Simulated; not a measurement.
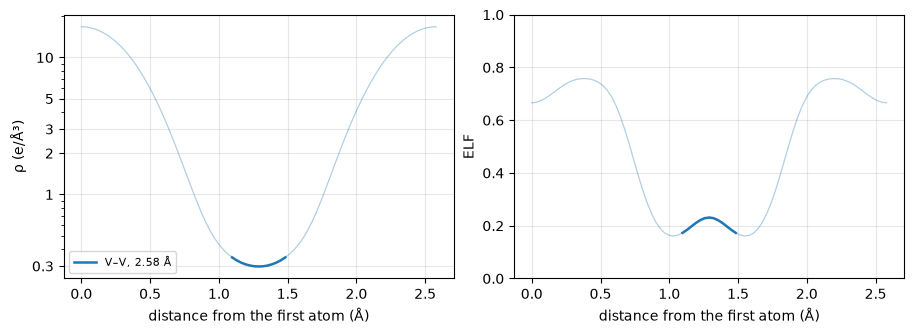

Figure. V. Valence electron density and ELF along straight lines between neighbouring atoms. Thin, pale parts lie inside the atomic spheres.

Space group I4/mmm; changed on purpose from its base cell (biaxial strain in the a-b plane, c and atoms relaxed: -2.0 %); computed pressure about 4 GPa in this cell; computed without spin polarisation.

The calculation used DFT PBE, scalar-relativistic, plane waves, PAW.

Core electrons are frozen (PAW), and the valence fields are smoothed inside the atomic spheres.

> What can be read from the curves?

V–V (2.58 Å): ρ at the midpoint is about 0.3 e/Å³; the ELF is about 0.25 at the midpoint: no shared electron pair shows on this line.

The PBE cell relaxation behind this (2 atoms in its input) needed 55 s of wall time on one thread of Intel Xeon Platinum 8259CL (Skylake/Cascade Lake), with a peak memory of 0.58 GiB. The host was shared, and the program was a development build.
